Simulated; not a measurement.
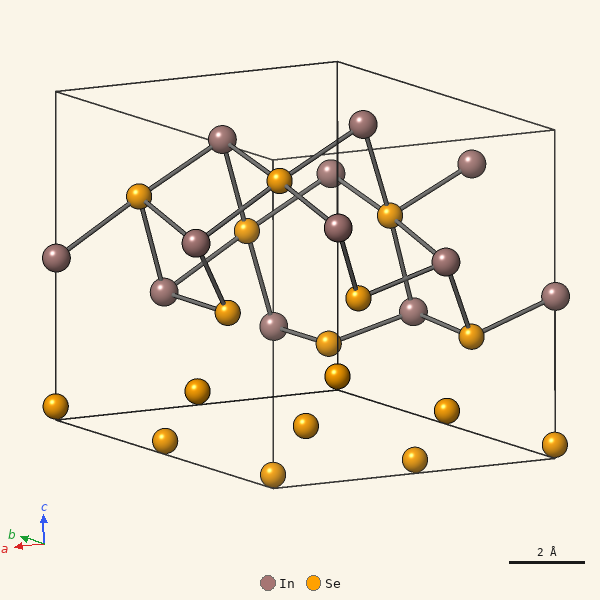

Crystal structure, ball-and-stick style, seen from a general direction. The frame is the supercell; atoms at its boundary are shown with their periodic copies. The host is In₂Se₃, in a cell of 20 sites, and the cell is neutral.

**What imperfection does the supercell contain?**

An indium vacancy. Around the empty site lie three Se at about 2.4 to 2.5 Å.

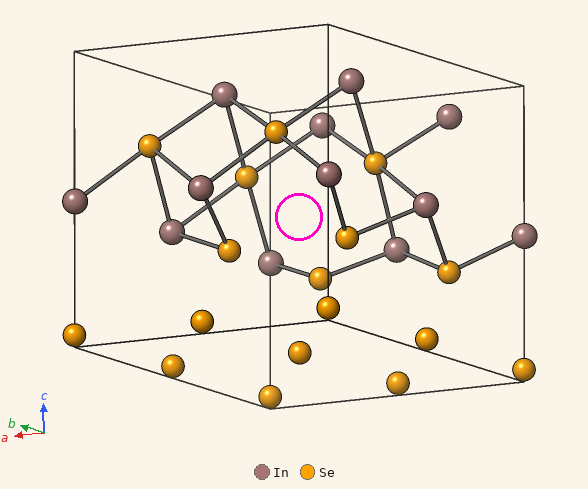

The same cell with a ring at the defect's site.

The atoms were relaxed in the host's cell with DFT PBE+D3(BJ), scalar-relativistic, plane waves, PAW.

The PBE+D3(BJ) relaxation behind this (19 atoms in its input) needed 7.4 min of wall time on 4 threads of Arm Neoverse V2, with a peak memory of 2.8 GiB. The machine was shared, and the program was a development build.
